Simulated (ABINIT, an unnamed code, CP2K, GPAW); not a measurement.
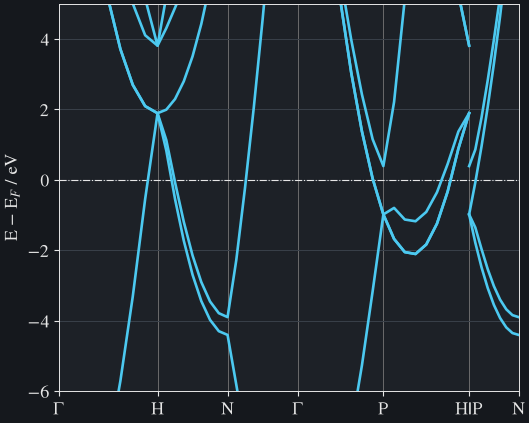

Band structure. Energies are counted from the Fermi level.

Q: Which system does the plot belong to?
A. bcc Al, space group Im-3m (No. 229), 1 atom in the primitive cell (cubic a = 3.182 Å); LDA
B. HfS3, space group P2_1/m, 8 atoms in the cell (a = 5.13 Å, b = 3.60 Å, c = 9.17 Å, α = 90.00°, β = 97.56°, γ = 90.00°); PBEsol
C. zincblende InP, space group F-43m (No. 216), 2 atoms in the primitive cell (cubic a = 5.861 Å); PBEsol+SOC
D. Cu2In, space group P6_3/mmc, 6 atoms in the cell (a = 4.294 Å, c = 5.233 Å (hexagonal axes)); LDA

A: A. A metal: 3 bands cross the Fermi level along this path. A body-centred cubic lattice: the path Γ–H–N–Γ–P–H|P–N runs through the special points of its Brillouin zone.

CP2K 2026.2; LDA, GTH_POTENTIALS Al GTH-PADE-q3; TZVP-MOLOPT-PBE-GTH basis, no spin polarisation, no spin-orbit coupling, 12×12×12 k mesh, Fermi-Dirac smearing of 0.05 eV.

The basis of atomic orbitals isn't converged, which shifts gaps and empty levels. This isn't the form of Al at room conditions, which is fcc. Bands are joined in order of energy, so crossings between the computed points show as kinks or gaps.

Time and hardware: wall time, on one thread of Arm Neoverse processors. PBEsol band structure in ABINIT (8 atoms), 31 min. The hosts were shared.
